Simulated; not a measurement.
# Geometry relaxation of Hf8HO17 (part 5 of 5)

Hf8HO17 (slab, 26 atoms in the cell); DFT PBE+D3(BJ), scalar-relativistic, plane waves, PAW, spin-polarised; cutoff 420 eV, 3×3×1 k-mesh, Gaussian smearing of 0.05 eV, collinear spins. The structure derives from an entry of the Crystallography Open Database. The input holds or restrains some coordinates. It belongs to a series of runs on one base structure; here: 1 OH a cell, anchor, over a hollow O-Hf-Hf site.

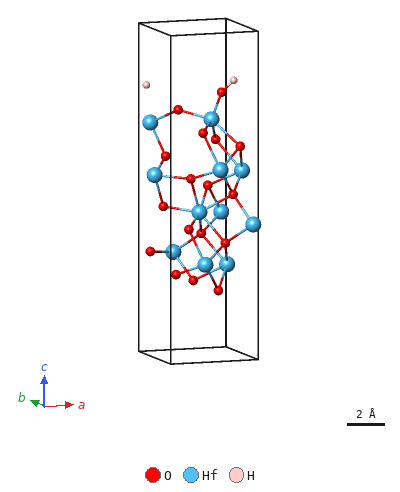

**Figure 1.** The geometry at step 10 of the log (ball-and-stick view of the cell of the calculation, with the vacuum cut short, seen slightly off an axis).

**Trajectory as extended XYZ (Å, eV, eV/Å), 4 of the 14 frames kept, from step=1 to step=14**
```
26
Lattice="5.1261 0.0000 0.0000 0.0000 5.2022 0.0000 0.0000 0.0000 28.6272" Properties=species:S:1:pos:R:3:forces:R:3 step=1 energy=-135468.16851
O     3.2540    1.2585    8.0000    0.1934   0.3279   1.3070
O     2.7483    3.9437    8.2180    1.2837   0.2106   1.5307
O     0.9393    1.7470    8.9365   -0.7807   0.1256   0.4459
Hf    4.3290    2.8219    9.1985   -1.0862  -1.3456  -1.8506
Hf    2.1113    0.2208    9.6359    0.3420   0.4565  -4.2708
O     0.3749    4.3481    9.8980   -0.4488   0.1549   0.9935
O     3.6921    1.3426   10.6164    0.3094   0.3035   1.6794
O     3.1863    3.8596   10.8345    0.2225  -0.4734   1.9872
O     1.3774    0.8541   11.5529   -0.1016   0.4489   1.6228
Hf    4.7671    4.9814   11.8150    0.0845   0.3587  -2.4276
Hf    2.5494    2.3803   12.2523    0.0609  -0.2635  -1.9825
O     0.8130    3.4552   12.5144   -0.0614  -0.3040   0.9915
O     4.1313    1.2801   13.3097   -0.0039   0.0084  -0.0204
O     3.6228    3.9618   13.5552   -0.0050  -0.0146  -0.0405
O     1.7897    1.7276   14.2186    0.0331   0.0436   0.0086
Hf    0.0899    2.8160   14.3978    0.0096   0.1288   0.0974
Hf    3.0267    0.2706   14.8707   -0.0494  -0.1881   0.1089
O     1.2587    4.3439   15.2192    0.0712  -0.0600  -0.1183
O     4.5026    1.4301   15.9289    0.0882  -0.0636   0.0102
O     4.0318    3.9738   16.2293   -0.0770   0.0826  -0.3727
O     2.1652    0.9404   16.8488    0.0401   0.0897  -0.1806
Hf    0.5877    4.9601   17.0431   -0.2473  -1.0690   1.6127
Hf    3.1749    2.5251   17.3618    0.3004   1.4057   2.1111
O     1.6042    3.5697   17.9852    2.7870  -0.5466  -2.9370
O     0.0803    3.6850   19.3952   -2.2708  -0.1510  -0.7211
H    -0.2363    3.4405   20.2752   -0.6948   0.3353   0.4151
26
Lattice="5.1261 0.0000 0.0000 0.0000 5.2022 0.0000 0.0000 0.0000 28.6272" Properties=species:S:1:pos:R:3:forces:R:3 step=5 energy=-135471.11175
O     3.2540    1.2585    8.0000    0.1697   0.2897   1.2248
O     2.7483    3.9437    8.2180    1.2453   0.2045   1.4005
O     0.9393    1.7470    8.9365   -0.7467   0.1553   0.3418
Hf    4.3290    2.8219    9.1985   -1.0506  -1.2862  -1.5703
Hf    2.1113    0.2208    9.6359    0.3117   0.4317  -3.8723
O     0.3749    4.3481    9.8980   -0.4177   0.0937   0.8039
O     3.6921    1.3426   10.6164    0.3183   0.3283   1.4919
O     3.1863    3.8596   10.8345    0.2292  -0.4428   1.8078
O     1.3774    0.8541   11.5529   -0.0836   0.4269   1.4349
Hf    4.7671    4.9814   11.8150    0.0462   0.3759  -1.7843
Hf    2.5494    2.3803   12.2523    0.1070  -0.2656  -1.3657
O     0.8130    3.4552   12.5144   -0.0636  -0.2613   1.0285
O     4.1349    1.2852   13.3245    0.0287   0.0420   0.0558
O     3.6272    3.9729   13.5743    0.0293   0.0360   0.0126
O     1.8019    1.7358   14.2280    0.0303   0.0180   0.0436
Hf    0.1038    2.8281   14.4312   -0.1110  -0.0058  -0.0070
Hf    3.0302    0.2840   14.9315    0.1062   0.0629   0.0280
O     1.2734    4.3661   15.2474    0.0977   0.0562   0.0594
O     4.5555    1.4180   15.9840    0.1053  -0.0264   0.0653
O     4.0862    3.9528   16.2441    0.0640  -0.0602  -0.2023
O     2.2059    0.9856   16.9475   -0.0255  -0.1318   0.1660
Hf    0.6517    4.9159   17.1257    0.2319   0.0036  -0.2063
Hf    3.4308    2.5366   17.5505    0.0403  -0.2394  -0.5776
O     1.8300    3.5469   17.8598   -0.2213   0.1020   0.3228
O    -0.5405    3.5448   18.9474   -0.1596   0.0525   1.9289
H    -0.3790    3.5353   19.9615   -0.2819   0.0399  -2.6318
26
Lattice="5.1261 0.0000 0.0000 0.0000 5.2022 0.0000 0.0000 0.0000 28.6272" Properties=species:S:1:pos:R:3:forces:R:3 step=10 energy=-135471.59046 accepted=F
O     3.2540    1.2585    8.0000    0.1730   0.2935   1.2373
O     2.7483    3.9437    8.2180    1.2464   0.2099   1.4068
O     0.9393    1.7470    8.9365   -0.7493   0.1496   0.3638
Hf    4.3290    2.8219    9.1985   -1.0820  -1.2760  -1.6054
Hf    2.1113    0.2208    9.6359    0.3389   0.4059  -3.9344
O     0.3749    4.3481    9.8980   -0.4208   0.0915   0.8446
O     3.6921    1.3426   10.6164    0.3240   0.3178   1.5354
O     3.1863    3.8596   10.8345    0.2052  -0.4684   1.6391
O     1.3774    0.8541   11.5529   -0.0978   0.4131   1.5336
Hf    4.7671    4.9814   11.8150   -0.0302   0.3966  -2.2438
Hf    2.5494    2.3803   12.2523    0.0784  -0.1629  -1.7700
O     0.8130    3.4552   12.5144   -0.0896  -0.3003   0.9749
O     4.1281    1.2940   13.3164    0.1249  -0.0666   0.0419
O     3.6159    3.9850   13.4835    0.0655  -0.0551   0.1578
O     1.8162    1.7540   14.2323   -0.1978   0.0558   0.0863
Hf    0.0766    2.8205   14.3892    0.0597  -0.3400  -0.2405
Hf    3.0109    0.2428   14.8765    0.0229   0.3481  -0.1495
O     1.2685    4.3458   15.1778   -0.1222  -0.1122   0.0892
O     4.5528    1.3186   15.9809    0.1978   0.2632  -0.1989
O     4.0308    3.8671   16.0399    0.2471   0.0472  -0.1701
O     2.2185    0.8935   16.8830   -0.2947  -0.2577   0.2261
Hf    0.5725    4.9070   17.0129    0.2859  -0.2849   0.5021
Hf    3.3136    2.5443   17.3813   -0.0415   0.0143   0.4808
O     1.6810    3.4456   17.8646   -0.1016   0.2913  -0.3769
O    -0.7092    3.9543   18.6443   -0.3029  -0.0438  -0.3732
H    -0.1373    3.5691   19.3254    0.1613   0.0704  -0.0553
26
Lattice="5.1261 0.0000 0.0000 0.0000 5.2022 0.0000 0.0000 0.0000 28.6272" Properties=species:S:1:pos:R:3:forces:R:3 step=14 energy=-135471.64274
O     3.2540    1.2585    8.0000    0.1718   0.2910   1.2343
O     2.7483    3.9437    8.2180    1.2440   0.2110   1.4015
O     0.9393    1.7470    8.9365   -0.7467   0.1494   0.3604
Hf    4.3290    2.8219    9.1985   -1.0724  -1.2703  -1.5946
Hf    2.1113    0.2208    9.6359    0.3311   0.4027  -3.9234
O     0.3749    4.3481    9.8980   -0.4159   0.0905   0.8210
O     3.6921    1.3426   10.6164    0.3173   0.3263   1.5296
O     3.1863    3.8596   10.8345    0.1950  -0.4857   1.6496
O     1.3774    0.8541   11.5529   -0.0777   0.4280   1.5472
Hf    4.7671    4.9814   11.8150   -0.0257   0.3144  -2.1785
Hf    2.5494    2.3803   12.2523    0.0928  -0.1089  -1.6967
O     0.8130    3.4552   12.5144   -0.0137  -0.3391   0.8733
O     4.1366    1.2842   13.3144    0.0039  -0.0043  -0.0131
O     3.6179    3.9789   13.4919    0.0032   0.0037  -0.0055
O     1.8180    1.7560   14.2473   -0.0084   0.0022  -0.0004
Hf    0.0800    2.8106   14.3856    0.0039  -0.0086  -0.0134
Hf    3.0197    0.2484   14.8773   -0.0024   0.0146  -0.0158
O     1.2720    4.3487   15.1772   -0.0152  -0.0128   0.0024
O     4.5660    1.3460   15.9648   -0.0149   0.0057   0.0075
O     4.0509    3.8673   16.0277    0.0108   0.0065  -0.0017
O     2.2332    0.8574   16.9397    0.0149   0.0077   0.0033
Hf    0.5839    4.8944   17.0190    0.0160  -0.0245   0.0184
Hf    3.3231    2.5357   17.3824   -0.0055  -0.0058   0.0233
O     1.6636    3.4221   17.8109    0.0019   0.0206  -0.0059
O    -0.7346    3.9708   18.6109   -0.0262  -0.0125  -0.0241
H    -0.1183    3.6195   19.2736    0.0179  -0.0017   0.0014
```

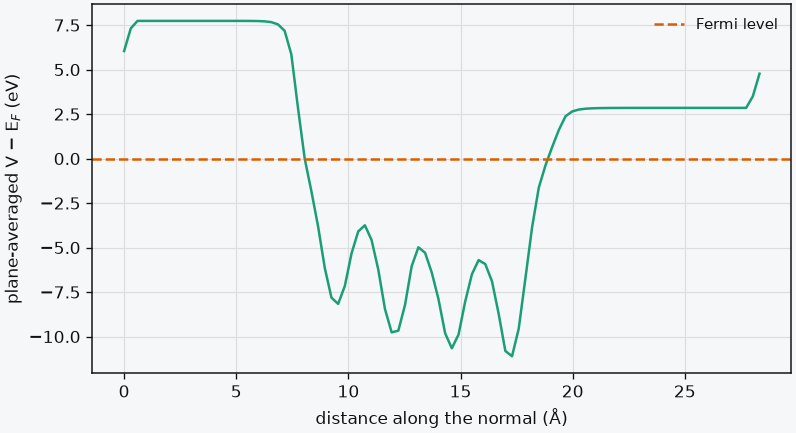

**Figure 2.** Plane average of the electrostatic potential energy of an electron across the cell, from the Fermi level. The vacuum level lies 2.85 eV above the Fermi level on the upper side and 7.74 eV on the lower.

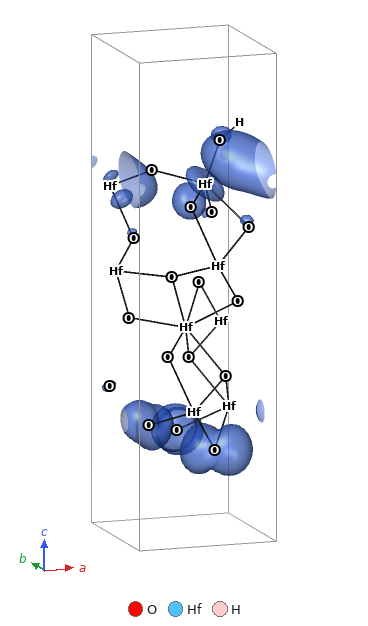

**Figure 3.** Isosurfaces of the spin density (up minus down) at +0.015 (blue) and −0.015 e/Å³ (red), seen slightly off an axis. Sticks mark near contacts. The cell of the calculation (26 atoms) carries 2.2 μB net. The fields are those of the smooth PAW valence density.

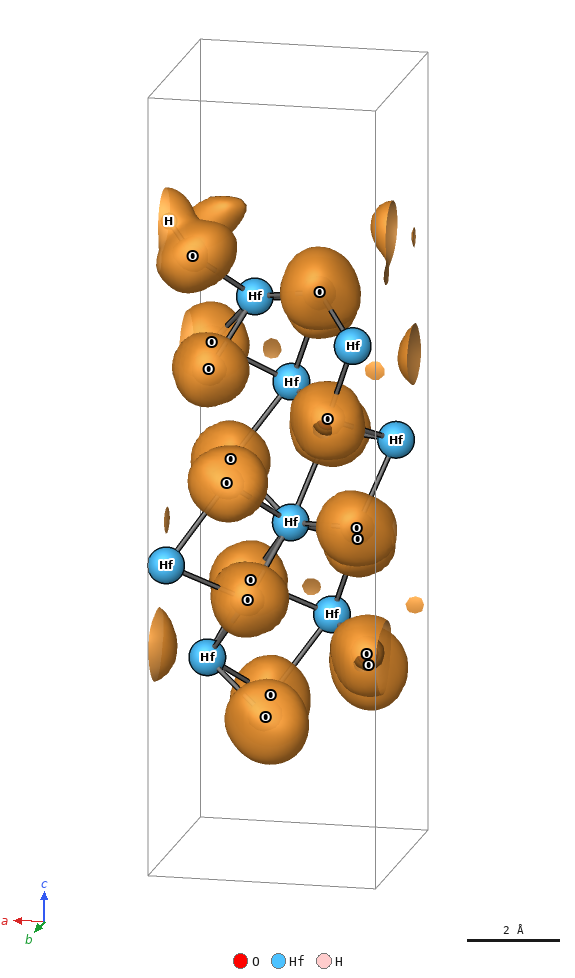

**Figure 4.** Isosurface of the ELF at 0.7 (orange), seen at an oblique angle. Core shells and regions of very low density are left out. Sticks mark near contacts. Hf–O (1.93 Å): the ELF peaks at about 0.80 in the valence shell of O, 0.6 Å from its nucleus, and drops to about 0.25 between the two atoms (a polar contact without a shared pair, in a metal).

**Summary**

```csv
quantity,value
outcome,converged under the restraints of the input
electrons treated,311
free energy,−135471.6427 eV
"work function, top face",2.85 eV
"work function, bottom face",7.74 eV
Fermi energy,2.911 eV
gap on the k-point mesh,none (metallic)
net moment of the cell,2.15 μB
integrated absolute moment,2.33 μB
final volume,763.40 Å³
work function (upper face),2.85 eV
"largest force (length of the vector) at the end, held atoms and coordinates included",3.958 eV/Å
wall time,9 min (CPU time 68 min)
peak memory,5.4 GiB
```

Notes on the run: the exchange-correlation potential is rough where the density is thin. Spin–orbit coupling is left out, which matters for Hf.

Hardware: 8 threads of Intel Xeon Platinum 8259CL (Skylake/Cascade Lake). The host was shared with other jobs. The program was a development build.
